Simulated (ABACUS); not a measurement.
## Run report: Ni, single-point calculation at one volume of an equation of state (part 2 of 3)

The same run, continued: Ni (1 atom in the cell); Kohn-Sham DFT of a periodic cell, BLYP, PseudoDojo NC SR 0.5 PBE stringent, spin-polarised (ABACUS 3.10.1); cutoff 1428.6 eV, 12×12×12 k-mesh, fermi-dirac of 0.05 eV, collinear spins. The structure derives from a Materials Project entry. It belongs to a series of runs on one base structure; here: volume scaled by 0.98.

Geometry of the input (Å; fractional positions):
```
0.0000  1.7259  1.7259
1.7259  0.0000  1.7259
1.7259  1.7259  0.0000
Ni 0.0000  0.0000  0.0000
```

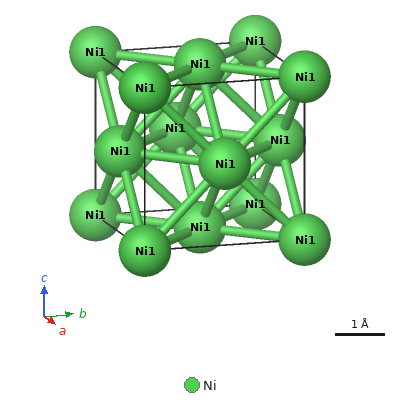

Figure 1. The structure (ball-and-stick view of the cell 4 times as large as that of the calculation, set on its symmetry axes, seen slightly off an axis; atoms are numbered from 1 in the order of the input).

## Output, continued
```
----------------------------------------------------------
 E_KohnSham     -338.1628794214      -4600.9420122183
 E_Harris       -338.1723325650      -4601.0706288349
 E_Fermi        1.4891407677         20.2607995650
----------------------------------------------------------

 LCAO ALGORITHM --------------- ION=   1  ELEC=   6--------------------------------
          total magnetism (Bohr mag/cell) = 0.643351
       absolute magnetism (Bohr mag/cell) = 0.727709
                        nelec for spin up = 9.32168
                      nelec for spin down = 8.67832

 Density error is 9.61461262373e-05
----------------------------------------------------------
     Energy           Rydberg                 eV
----------------------------------------------------------
 E_KohnSham     -338.1628796407      -4600.9420152019
 E_Harris       -338.1644195257      -4600.9629664114
 E_Fermi        1.4890139245         20.2590737739
----------------------------------------------------------

 LCAO ALGORITHM --------------- ION=   1  ELEC=   7--------------------------------
          total magnetism (Bohr mag/cell) = 0.643466
       absolute magnetism (Bohr mag/cell) = 0.727834
                        nelec for spin up = 9.32173
                      nelec for spin down = 8.67827

 Density error is 5.5855097985e-05
----------------------------------------------------------
     Energy           Rydberg                 eV
----------------------------------------------------------
 E_KohnSham     -338.1628796598      -4600.9420154615
 E_Harris       -338.1626310206      -4600.9386325520
 E_Fermi        1.4889825709         20.2586471869
----------------------------------------------------------

 LCAO ALGORITHM --------------- ION=   1  ELEC=   8--------------------------------
          total magnetism (Bohr mag/cell) = 0.643506
       absolute magnetism (Bohr mag/cell) = 0.727911
                        nelec for spin up = 9.32175
                      nelec for spin down = 8.67825

 Density error is 1.05879463548e-05
----------------------------------------------------------
     Energy           Rydberg                 eV
----------------------------------------------------------
 E_KohnSham     -338.1628796612      -4600.9420154802
 E_Harris       -338.1626898151      -4600.9394324919
 E_Fermi        1.4889740334         20.2585310281
----------------------------------------------------------

 LCAO ALGORITHM --------------- ION=   1  ELEC=   9--------------------------------
          total magnetism (Bohr mag/cell) = 0.643488
       absolute magnetism (Bohr mag/cell) = 0.727887
                        nelec for spin up = 9.32174
                      nelec for spin down = 8.67826

 Density error is 2.11048158741e-06
----------------------------------------------------------
     Energy           Rydberg                 eV
----------------------------------------------------------
 E_KohnSham     -338.1628796611      -4600.9420154799
 E_Harris       -338.1629526418      -4600.9430084327
 E_Fermi        1.4889758032         20.2585551072
----------------------------------------------------------

 LCAO ALGORITHM --------------- ION=   1  ELEC=  10--------------------------------
          total magnetism (Bohr mag/cell) = 0.643474
       absolute magnetism (Bohr mag/cell) = 0.727877
                        nelec for spin up = 9.32174
                      nelec for spin down = 8.67826

 Density error is 1.13797679426e-06
----------------------------------------------------------
     Energy           Rydberg                 eV
----------------------------------------------------------
 E_KohnSham     -338.1628796611      -4600.9420154796
 E_Harris       -338.1628720822      -4600.9419123630
 E_Fermi        1.4889742848         20.2585344487
----------------------------------------------------------

 LCAO ALGORITHM --------------- ION=   1  ELEC=  11--------------------------------
          total magnetism (Bohr mag/cell) = 0.643467
       absolute magnetism (Bohr mag/cell) = 0.727868
                        nelec for spin up = 9.32173
                      nelec for spin down = 8.67827

 Density error is 4.72883465506e-07
----------------------------------------------------------
     Energy           Rydberg                 eV
----------------------------------------------------------
 E_KohnSham     -338.1628796613      -4600.9420154816
 E_Harris       -338.1628834419      -4600.9420669196
 E_Fermi        1.4889743046         20.2585347187
----------------------------------------------------------

 LCAO ALGORITHM --------------- ION=   1  ELEC=  12--------------------------------
          total magnetism (Bohr mag/cell) = 0.643467
       absolute magnetism (Bohr mag/cell) = 0.727868
                        nelec for spin up = 9.32173
                      nelec for spin down = 8.67827

 Density error is 2.08747770969e-07
----------------------------------------------------------
     Energy           Rydberg                 eV
----------------------------------------------------------
 E_KohnSham     -338.1628796613      -4600.9420154817
 E_Harris       -338.1628833811      -4600.9420660926
 E_Fermi        1.4889743664         20.2585355586
----------------------------------------------------------

 LCAO ALGORITHM --------------- ION=   1  ELEC=  13--------------------------------
          total magnetism (Bohr mag/cell) = 0.643468
       absolute magnetism (Bohr mag/cell) = 0.727869
                        nelec for spin up = 9.32173
                      nelec for spin down = 8.67827

 Density error is 7.09917117795e-08
----------------------------------------------------------
     Energy           Rydberg                 eV
----------------------------------------------------------
 E_KohnSham     -338.1628796612      -4600.9420154802
 E_KS(sigma->0) -338.1623550951      -4600.9348783933
 E_Harris       -338.1628798873      -4600.9420185562
 E_band         -18.3419831110       -249.5554829288
 E_one_elec     -159.8208257163      -2174.4738888069
 E_Hartree      92.9434958952        1264.5611362147
 E_xc           -43.5525211341       -592.5624496885
 E_Ewald        -227.7319795740      -3098.4525390257
 E_entropy(-TS) -0.0010491320        -0.0142741738
 E_descf        0.0000000000         0.0000000000
 E_exx          0.0000000000         0.0000000000
 E_Fermi        1.4889743801         20.2585357448
----------------------------------------------------------

 charge density convergence is achieved
 final etot is -4600.9420155 eV
 EFERMI = 20.258535745 eV

 STATE ENERGY(eV) AND OCCUPATIONS    NSPIN == 2
SPIN UP :
 1/72 kpoint (Cartesian) = 0.0000 0.0000 0.0000 (312 pws)
       1       -83.5836    0.000578704
       2       -43.7903    0.000578704
       3       -43.7903    0.000578704
       4       -43.7903    0.000578704
       5        10.8889    0.000578704
       6        17.6005    0.000578704
       7        17.6005    0.000578704
       8        17.6005    0.000578704
       9        18.8902    0.000578704
      10        18.8902    0.000578704
      11        45.3292        0.00000
      12        49.2694        0.00000
      13        49.2694        0.00000
      14        49.2694        0.00000

 2/72 kpoint (Cartesian) = 0.024142 0.024142 0.024142 (314 pws)
       1       -83.5807     0.00462963
       2       -43.8084     0.00462963
       3       -43.7928     0.00462963
       4       -43.7928     0.00462963
       5        11.1734     0.00462963
       6        17.5258     0.00462963
       7        17.6648     0.00462963
       8        17.6648     0.00462963
       9        18.8634     0.00462963
      10        18.8634     0.00462963
      11        43.9620        0.00000
      12        46.9939        0.00000
      13        48.6673        0.00000
      14        48.6673        0.00000

 3/72 kpoint (Cartesian) = 0.048284 0.048284 0.048284 (321 pws)
       1       -83.5728     0.00462963
       2       -43.8580     0.00462963
       3       -43.7999     0.00462963
       4       -43.7999     0.00462963
       5        11.9920     0.00462963
       6        17.3567     0.00462963
       7        17.7998     0.00462963
       8        17.7998     0.00462963
       9        18.8394     0.00462963
      10        18.8394     0.00462963
      11        39.7428        0.00000
      12        46.3335        0.00000
      13        47.7061        0.00000
      14        47.7061        0.00000

 4/72 kpoint (Cartesian) = 0.072426 0.072426 0.072426 (314 pws)
       1       -83.5620     0.00462963
       2       -43.9254     0.00462963
       3       -43.8096     0.00462963
       4       -43.8096     0.00462963
       5        13.2016     0.00462963
       6        17.2736     0.00462963
       7        17.8490     0.00462963
       8        17.8490     0.00462963
       9        18.9631     0.00462963
      10        18.9631     0.00462963
      11        35.3564        0.00000
      12        45.7542        0.00000
      13        46.9114        0.00000
      14        46.9114        0.00000

 5/72 kpoint (Cartesian) = 0.096567 0.096567 0.096567 (312 pws)
       1       -83.5511     0.00462963
       2       -43.9926     0.00462963
       3       -43.8192     0.00462963
       4       -43.8192     0.00462963
       5        14.3780     0.00462963
       6        17.6953     0.00462963
       7        17.7648     0.00462963
       8        17.7648     0.00462963
       9        19.2466     0.00462963
      10        19.2466     0.00462963
      11        31.3018        0.00000
      12        44.9542        0.00000
      13        46.3402        0.00000
      14        46.3402        0.00000

 6/72 kpoint (Cartesian) = 0.12071 0.12071 0.12071 (305 pws)
       1       -83.5431     0.00462963
       2       -44.0415     0.00462963
       3       -43.8263     0.00462963
       4       -43.8263     0.00462963
       5        14.9340     0.00462963
       6        17.6610     0.00462963
       7        17.6610     0.00462963
       8        19.0124     0.00462963
       9        19.5146     0.00462963
      10        19.5146     0.00462963
      11        27.9111    1.57021e-69
      12        44.3315        0.00000
      13        45.9827        0.00000
      14        45.9827        0.00000

[... levels at 138 further k points ...]

-------------------------------------------------
 Total Magnetism (uB)
-------------------------------------------------
                        Ni1         0.6434678811
-------------------------------------------------

 correction force for each atom along direction 1 is -3.20171e-14
 correction force for each atom along direction 2 is -3.58709e-14
 correction force for each atom along direction 3 is 3.19991e-14
------------------------------------------------------------------------------------------
 TOTAL-FORCE (eV/Angstrom)
------------------------------------------------------------------------------------------
                       Ni1         0.0000000000         0.0000000000         0.0000000000
------------------------------------------------------------------------------------------

----------------------------------------------------------------
 TOTAL-STRESS (KBAR)
----------------------------------------------------------------
       229.1271863882        -0.0000000000         0.0000000000
         0.0000000000       229.1271863882         0.0000000000
         0.0000000000         0.0000000000       229.1271863882
----------------------------------------------------------------
 TOTAL-PRESSURE: 229.127186 KBAR

 --------------------------------------------
 !FINAL_ETOT_IS -4600.9420154802401157 eV
 --------------------------------------------
```

## Standard output
```
ABACUS v3.10.1

               Atomic-orbital Based Ab-initio Computation at UStc

 dft_functional readin is: GGA_X_B88+GGA_C_LYP
 dft_functional in pseudopot file is: PBE
 Please make sure this is what you need

%%%%%%%%%%%%%%%%%%%%%%%%%%%%%%%%%%%%%%%%%%%%%%%%%%%%%%%%%%%%%%%%%%%%%%%%%%%%%%%%%%%%%%%%%%%%%%%%%%%%%%%%%
 Warning: the number of valence electrons in pseudopotential > 10 for Ni: [Ar] 3d8 4s2
 Pseudopotentials with additional electrons can yield (more) accurate outcomes, but may be less efficient.
 If you're confident that your chosen pseudopotential is appropriate, you can safely ignore this warning.
%%%%%%%%%%%%%%%%%%%%%%%%%%%%%%%%%%%%%%%%%%%%%%%%%%%%%%%%%%%%%%%%%%%%%%%%%%%%%%%%%%%%%%%%%%%%%%%%%%%%%%%%%

 UNIFORM GRID DIM        : 32 * 32 * 32
 UNIFORM GRID DIM(BIG)   : 8 * 8 * 8
func,idGGA_X_B88 106
func,idGGA_C_LYP 131
 ---------------------------------------------------------
 Self-consistent calculations for electrons
 ---------------------------------------------------------
 SPIN    KPOINTS         PROCESSORS  THREADS     NBASE
 2       144             4           4           26
 ---------------------------------------------------------
 Use Systematically Improvable Atomic bases
 ---------------------------------------------------------
 ELEMENT ORBITALS        NBASE       NATOM       XC
 Ni      3s2p2d1f-7au    26          1
 ---------------------------------------------------------
 Initial plane wave basis and FFT box
 ---------------------------------------------------------
 -------------------------------------------
 SELF-CONSISTENT :
 -------------------------------------------
 START CHARGE      : atomic
 ITER      TMAG       AMAG        ETOT/eV          EDIFF/eV         DRHO
 GE1      6.92e-01   7.40e-01  -4.60092498e+03   0.00000000e+00   2.1472e-02
 GE2      6.13e-01   7.14e-01  -4.60094251e+03  -1.75236889e-02   1.0846e-02
 GE3      6.31e-01   7.15e-01  -4.60094173e+03   7.73768444e-04   5.0457e-03
 GE4      6.44e-01   7.25e-01  -4.60094196e+03  -2.27746373e-04   1.4336e-03
 GE5      6.42e-01   7.28e-01  -4.60094201e+03  -5.22626000e-05   3.2705e-04
 GE6      6.43e-01   7.28e-01  -4.60094202e+03  -2.98356376e-06   9.6146e-05
 GE7      6.43e-01   7.28e-01  -4.60094202e+03  -2.59612256e-07   5.5855e-05
 GE8      6.44e-01   7.28e-01  -4.60094202e+03  -1.86674204e-08   1.0588e-05
 GE9      6.43e-01   7.28e-01  -4.60094202e+03   3.13224728e-10   2.1105e-06
 GE10     6.43e-01   7.28e-01  -4.60094202e+03   2.32018317e-10   1.1380e-06
 GE11     6.43e-01   7.28e-01  -4.60094202e+03  -1.95746120e-09   4.7288e-07
 GE12     6.43e-01   7.28e-01  -4.60094202e+03  -1.53132089e-10   2.0875e-07
 GE13     6.43e-01   7.28e-01  -4.60094202e+03   1.49419796e-09   7.0992e-08
----------------------------------------------------------------
 TOTAL-STRESS (KBAR)
----------------------------------------------------------------
       229.1271863882        -0.0000000000         0.0000000000
         0.0000000000       229.1271863882         0.0000000000
         0.0000000000         0.0000000000       229.1271863882
----------------------------------------------------------------
 TOTAL-PRESSURE: 229.127186 KBAR
```

## File mulliken.txt
```
 0
CALCULATE THE MULLIkEN ANALYSIS FOR EACH ATOM
 Total charge of spin 1:	9.322
 Total charge of spin 2:	8.678
 Total charge:	18
Decomposed Mulliken populations
0                             Zeta of Ni              Spin 1              Spin 2                 Sum                Diff
s                                      0              1.0003              0.9996              1.9999              0.0007
s                                      1              0.1994              0.2009              0.4004             -0.0015
s                                      2              0.0044              0.0040              0.0084              0.0004
SUM OVER M+Zeta                                       1.2041              1.2045              2.4086             -0.0004

pz                                     0              1.0026              1.0036              2.0062             -0.0010
px                                     0              1.0023              1.0030              2.0053             -0.0007
py                                     0              1.0026              1.0035              2.0061             -0.0009
SUM OVER M                                            3.0075              3.0101              6.0176             -0.0026
pz                                     1              0.2065              0.2127              0.4192             -0.0062
px                                     1              0.0551              0.0586              0.1137             -0.0035
py                                     1              0.0787              0.0794              0.1581             -0.0006
SUM OVER M                                            0.3404              0.3507              0.6910             -0.0103
SUM OVER M+Zeta                                       3.3479              3.3608              6.7087             -0.0129

dz^2                                   0              0.9278              0.8897              1.8175              0.0381
dxz                                    0              0.9489              0.7224              1.6713              0.2265
dyz                                    0              0.8869              0.6454              1.5324              0.2415
dx^2-y^2                               0              0.9681              0.8470              1.8151              0.1211
dxy                                    0              0.9540              0.9005              1.8545              0.0536
SUM OVER M                                            4.6858              4.0049              8.6908              0.6809
dz^2                                   1              0.0275              0.0330              0.0605             -0.0055
dxz                                    1              0.0048              0.0073              0.0120             -0.0025
dyz                                    1              0.0169              0.0249              0.0418             -0.0080
dx^2-y^2                               1             -0.0012             -0.0026             -0.0038              0.0014
dxy                                    1              0.0140              0.0212              0.0351             -0.0072
SUM OVER M                                            0.0619              0.0838              0.1457             -0.0219
SUM OVER M+Zeta                                       4.7478              4.0887              8.8365              0.6590

fz^3                                   0              0.0055              0.0063              0.0117             -0.0008
fxz^2                                  0              0.0029              0.0030              0.0059             -0.0001
fyz^2                                  0              0.0021              0.0023              0.0044             -0.0002
fzx^2-zy^2                             0              0.0012              0.0012              0.0024             -0.0000
fxyz                                   0              0.0036              0.0042              0.0078             -0.0006
fx^3-3*xy^2                            0              0.0031              0.0034              0.0065             -0.0002
f3yx^2-y^3                             0              0.0036              0.0039              0.0075             -0.0003
SUM OVER M                                            0.0219              0.0242              0.0462             -0.0023
SUM OVER M+Zeta                                       0.0219              0.0242              0.0462             -0.0023

SUM OVER M+Zeta+L                                     9.3217              8.6783             18.0000              0.6435

Total Charge on atom:                 Ni             18.0000
Total Magnetism on atom:              Ni              0.6435
```
